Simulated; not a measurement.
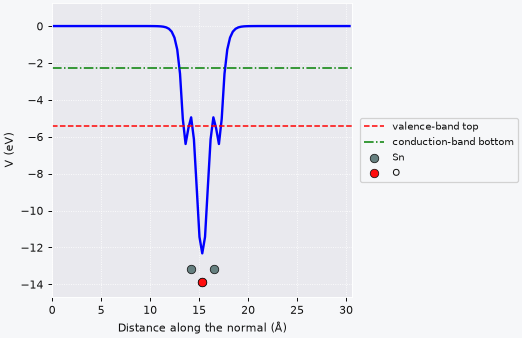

Plane-averaged electrostatic potential energy of an electron across the slab; circles at the bottom mark the heights of the atoms (positions after relaxation). System: SnO (slab), 4 atoms in the cell. Level of theory: DFT PBE+D3(BJ), scalar-relativistic, plane waves, PAW, no spin polarisation, 6×6×1 k mesh, 420 eV cutoff, Gaussian smearing of 0.02 eV.

From the vacuum level at the right face the ionisation potential is 5.40 eV and the electron affinity 2.29 eV; the left face gives the same. The slab's gap, their difference before rounding, is 3.11 eV. The two vacuum levels agree, so the slab has no net dipole along its normal. The outermost atoms are 2.4 Å apart, which leaves 28.3 Å of vacuum in a cell 30.6 Å high.

Cost: a run of the PBE+D3(BJ) cell relaxation behind this (4 atoms in its input) took 27 s of wall time on 2 threads of Intel Xeon 6975P-C (Granite Rapids), with a peak memory of 0.71 GiB. The host was shared with other jobs. The program was a development build.
